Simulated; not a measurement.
Pt$_{16}$H: geometry relaxation (part 3 of 3)

The same run, continued: Pt$_{16}$H (slab, 17 atoms in the cell); DFT PBE, scalar-relativistic, plane waves, PAW, no spin polarisation; cutoff 420 eV, 6×6×1 k-mesh, Gaussian smearing of 0.1 eV. The structure derives from an entry of the Crystallography Open Database. The input holds or restrains some coordinates.

Trajectory as extended XYZ (Å, eV, eV/Å), 4 frames, from step=1 to step=4:
```
17
Lattice="5.6146 0.0000 0.0000 -2.8073 4.8624 0.0000 0.0000 0.0000 25.8764" Properties=species:S:1:pos:R:3:forces:R:3 step=1 energy=-200379.52680
Pt    1.4036    0.8104    8.5000   -0.0454  -0.0262  -0.0930
Pt    0.0000    3.2416    8.5000    0.0000   0.0000  -0.0296
Pt    4.2109    0.8104    8.5000    0.0454  -0.0262  -0.0930
Pt    2.8073    3.2416    8.5000    0.0000   0.0524  -0.0930
Pt    2.8073    1.6208   10.7921    0.0000   0.0000  -0.2911
Pt    1.4036    4.0520   10.7921    0.0027   0.0016   0.0975
Pt    0.0000    1.6208   10.7921    0.0000  -0.0031   0.0975
Pt   -1.4036    4.0520   10.7921   -0.0027   0.0016   0.0975
Pt   -1.4036    2.4312   13.0560    0.0189   0.0109   0.0306
Pt    0.0000    0.0000   13.0560    0.0000   0.0000   0.0198
Pt    1.4036    2.4312   13.0560   -0.0189   0.0109   0.0306
Pt    2.8073    0.0000   13.0560    0.0000  -0.0218   0.0306
Pt    0.0000    3.2416   15.3556    0.0000   0.0000   2.1600
Pt    1.4036    0.8104   15.3556    0.0318   0.0184  -0.1023
Pt    2.8073    3.2416   15.3556    0.0000  -0.0368  -0.1023
Pt    4.2109    0.8104   15.3556   -0.0318   0.0184  -0.1023
H     0.0000    3.2416   17.0356    0.0000   0.0000  -1.6579
17
Lattice="5.6146 0.0000 0.0000 -2.8073 4.8624 0.0000 0.0000 0.0000 25.8764" Properties=species:S:1:pos:R:3:forces:R:3 step=2 energy=-200379.65929
Pt    1.4036    0.8104    8.5000   -0.0492  -0.0284  -0.0989
Pt    0.0000    3.2416    8.5000    0.0000   0.0000  -0.0287
Pt    4.2109    0.8104    8.5000    0.0492  -0.0284  -0.0989
Pt    2.8073    3.2416    8.5000    0.0000   0.0568  -0.0989
Pt    2.8073    1.6208   10.7921    0.0000   0.0000  -0.1293
Pt    1.4036    4.0520   10.7921   -0.0193  -0.0112   0.2352
Pt    0.0000    1.6208   10.7921    0.0000   0.0223   0.2352
Pt   -1.4036    4.0520   10.7921    0.0193  -0.0112   0.2352
Pt   -1.3934    2.4371   13.0861    0.0172   0.0099  -0.0575
Pt    0.0000    0.0000   13.0620    0.0000   0.0000  -0.0869
Pt    1.3934    2.4371   13.0861   -0.0172   0.0099  -0.0575
Pt    2.8073   -0.0118   13.0861    0.0000  -0.0199  -0.0575
Pt    0.0000    3.2416   15.5344    0.0000   0.0000  -0.8670
Pt    1.4062    0.8119   15.3521    0.0078   0.0045   0.0693
Pt    2.8073    3.2386   15.3521    0.0000  -0.0090   0.0693
Pt    4.2084    0.8119   15.3521   -0.0078   0.0045   0.0693
H     0.0000    3.2416   17.0520    0.0000   0.0000   0.6685
17
Lattice="5.6146 0.0000 0.0000 -2.8073 4.8624 0.0000 0.0000 0.0000 25.8764" Properties=species:S:1:pos:R:3:forces:R:3 step=3 energy=-200379.67693
Pt    1.4036    0.8104    8.5000   -0.0491  -0.0283  -0.0971
Pt    0.0000    3.2416    8.5000    0.0000   0.0000  -0.0252
Pt    4.2109    0.8104    8.5000    0.0491  -0.0283  -0.0971
Pt    2.8073    3.2416    8.5000    0.0000   0.0567  -0.0971
Pt    2.8073    1.6208   10.7921    0.0000   0.0000  -0.2033
Pt    1.4036    4.0520   10.7921   -0.0168  -0.0097   0.1591
Pt    0.0000    1.6208   10.7921    0.0000   0.0194   0.1591
Pt   -1.4036    4.0520   10.7921    0.0168  -0.0097   0.1591
Pt   -1.3949    2.4362   13.0725   -0.0188  -0.0108  -0.0010
Pt    0.0000    0.0000   13.0527    0.0000   0.0000   0.0215
Pt    1.3949    2.4362   13.0725    0.0188  -0.0108  -0.0010
Pt    2.8073   -0.0101   13.0725    0.0000   0.0217  -0.0010
Pt    0.0000    3.2416   15.4693    0.0000   0.0000   0.0273
Pt    1.4066    0.8121   15.3505   -0.0046  -0.0026  -0.0095
Pt    2.8073    3.2381   15.3505    0.0000   0.0053  -0.0095
Pt    4.2080    0.8121   15.3505    0.0046  -0.0026  -0.0095
H     0.0000    3.2416   17.0208    0.0000   0.0000   0.0252
17
Lattice="5.6146 0.0000 0.0000 -2.8073 4.8624 0.0000 0.0000 0.0000 25.8764" Properties=species:S:1:pos:R:3:forces:R:3 step=4 energy=-200379.67695
Pt    1.4036    0.8104    8.5000   -0.0491  -0.0284  -0.0970
Pt    0.0000    3.2416    8.5000    0.0000   0.0000  -0.0249
Pt    4.2109    0.8104    8.5000    0.0491  -0.0284  -0.0970
Pt    2.8073    3.2416    8.5000    0.0000   0.0567  -0.0970
Pt    2.8073    1.6208   10.7921    0.0000   0.0000  -0.2036
Pt    1.4036    4.0520   10.7921   -0.0167  -0.0097   0.1588
Pt    0.0000    1.6208   10.7921    0.0000   0.0193   0.1588
Pt   -1.4036    4.0520   10.7921    0.0167  -0.0097   0.1588
Pt   -1.3949    2.4362   13.0725   -0.0188  -0.0108  -0.0008
Pt    0.0000    0.0000   13.0527    0.0000   0.0000   0.0217
Pt    1.3949    2.4362   13.0725    0.0188  -0.0108  -0.0008
Pt    2.8073   -0.0101   13.0725    0.0000   0.0217  -0.0008
Pt    0.0000    3.2416   15.4693    0.0000   0.0000   0.0279
Pt    1.4066    0.8121   15.3505   -0.0045  -0.0026  -0.0099
Pt    2.8073    3.2381   15.3505    0.0000   0.0053  -0.0099
Pt    4.2080    0.8121   15.3505    0.0045  -0.0026  -0.0099
H     0.0000    3.2416   17.0208    0.0000   0.0000   0.0254
```

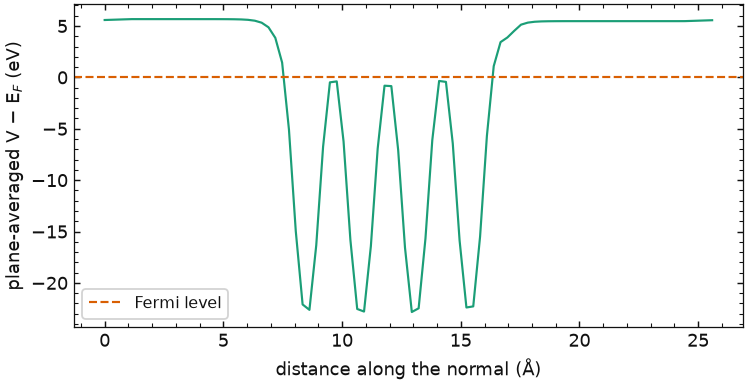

**Figure 1.** Plane average of the electrostatic potential energy of an electron across the cell, from the Fermi level. The vacuum level lies 5.47 eV above the Fermi level on the upper side and 5.67 eV on the lower.

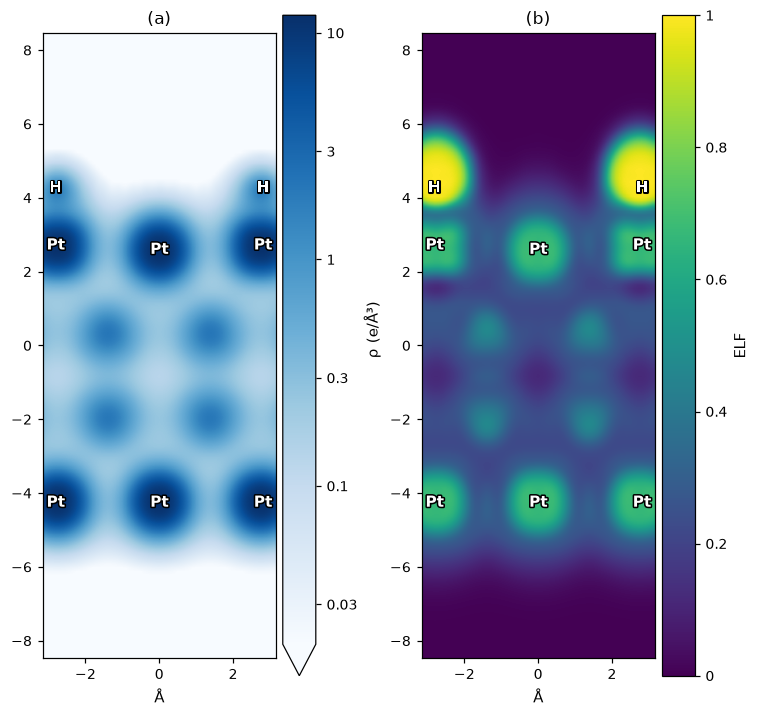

**Figure 2.** (a) valence pseudo-density; (b) electron localisation function on the (100) plane of the calculation cell, a cut from vacuum to vacuum. The section cuts through Pt and H sites. Pt–H (1.55 Å): the density is about 2.4 e/Å³ at the midpoint, with its minimum of 1.2 e/Å³ about 1.1 Å from Pt; the ELF climbs to about 1 towards the hydrogen, as it does in any bond to H. Pt–Pt (2.81 Å): ρ is about 0.36 e/Å³ halfway; the ELF is about 0.30 at the midpoint; no localised pair between them. Pt–Pt (2.81 Å): ρ is about 0.36 e/Å³ halfway; the ELF is about 0.30 at the midpoint (no localised pair between them). The density dies away to nearly zero in the vacuum. The strong features right at Pt lie inside the PAW spheres (semicore, d or f shells) and say nothing about bonding. In a PAW calculation such maps are meaningful between the atoms, not at the nuclei.

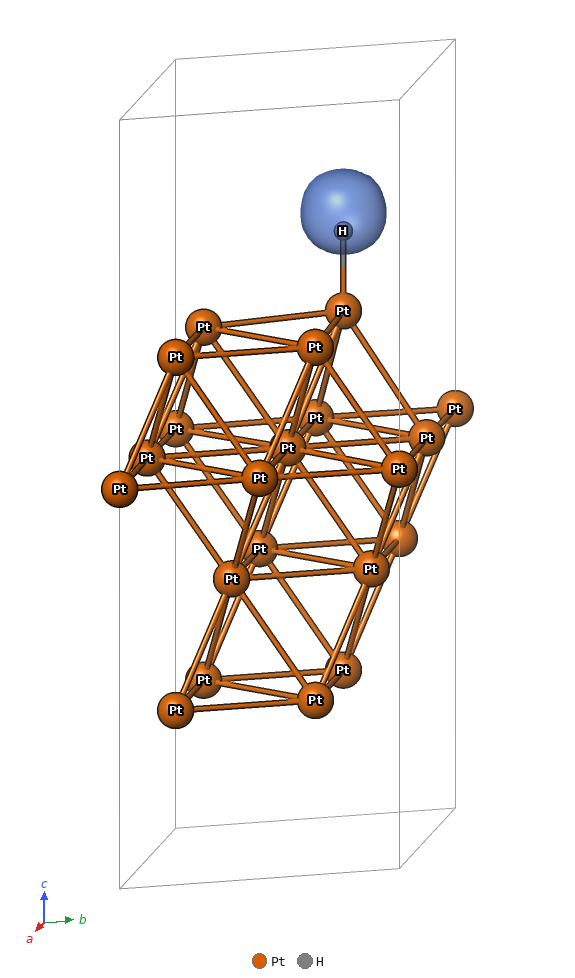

**Figure 3.** Isosurface of the ELF at 0.75 (blue), seen slightly off an axis. Only the valence region is drawn (cores and ρ < 0.01 e/Å³ removed). Sticks mark near contacts. Counts are for one cell; the picture repeats the cell along the surface.  Values along some short contacts: Pt–H (1.55 Å): the ELF climbs to about 1 towards the hydrogen. Pt–Pt (2.78 Å): the ELF is about 0.30 at the midpoint; no shared electron pair.

This output came from the following input.

The input:
```yaml
crystal:
  lattice:
    - [5.6145890043, 0.0, 0.0]
    - [-2.8072945021, 4.8623767095, 0.0]
    - [0.0, 0.0, 25.876439088]
  atoms:
    - { symbol: Pt, position: [0.3333333333, 0.1666666667, 0.3284841462] }
    - { symbol: Pt, position: [0.3333333333, 0.6666666667, 0.3284841462] }
    - { symbol: Pt, position: [0.8333333333, 0.1666666667, 0.3284841462] }
    - { symbol: Pt, position: [0.8333333333, 0.6666666667, 0.3284841462] }
    - { symbol: Pt, position: [0.6666666667, 0.3333333333, 0.4170645863] }
    - { symbol: Pt, position: [0.6666666667, 0.8333333333, 0.4170645863] }
    - { symbol: Pt, position: [0.1666666667, 0.3333333333, 0.4170645863] }
    - { symbol: Pt, position: [0.1666666667, 0.8333333333, 0.4170645863] }
    - { symbol: Pt, position: [0.0, 0.5, 0.5045507055] }
    - { symbol: Pt, position: [0.0, 0.0, 0.5045507055] }
    - { symbol: Pt, position: [0.5, 0.5, 0.5045507055] }
    - { symbol: Pt, position: [0.5, 0.0, 0.5045507055] }
    - { symbol: Pt, position: [0.3333333333, 0.6666666667, 0.5934219993] }
    - { symbol: Pt, position: [0.3333333333, 0.1666666667, 0.5934219993] }
    - { symbol: Pt, position: [0.8333333333, 0.6666666667, 0.5934219993] }
    - { symbol: Pt, position: [0.8333333333, 0.1666666667, 0.5934219993] }
    - { symbol: H, position: [0.3333333333, 0.6666666667, 0.6583459247] }
basis:
  ecutwfc: 420
kpoints:
  mp_grid: { grid: [6, 6, 1] }
hamiltonian:
  xc: pbe
scf:
  occupations: { method: gaussian, width: 0.1 }
output:
  forces: true
  eigenvalues: true
  write_density: true
  write_potential: true
  elf: true
  volumetric_format: npy
relax:
  adjacent_minimum: "off"
  f_tol: 0.03
  max_steps: 70
  constraints: [{ sites: [0, 1, 2, 3, 4, 5, 6, 7] }]
efield:
  axis: 3
  dipole_correction: true
```

Launched with:
```bash
dft run input.yaml --threads 4 --pin off --max-ram 10240MiB --backend cpu --events-out ev --progress --plain --runs-dir out
```

Results in brief:

- outcome: converged under the restraints of the input
- electrons treated: 289
- free energy: −200379.6769 eV
- work function, top face: 5.47 eV
- work function, bottom face: 5.67 eV
- Fermi energy: 4.296 eV
- gap on the k-point mesh: none (metallic)
- final volume: 706.43 Å³
- work function (upper face): 5.47 eV
- largest force (length of the vector) at the end, held atoms and coordinates included: 0.204 eV/Å
- hardware: 4 threads of Arm Neoverse V2, 24 GiB of memory available, shared host
- wall time: 1.9 min (CPU time 7.4 min)
- peak memory: 2.6 GiB

Remarks:

Spin–orbit coupling is left out, which matters for Pt.
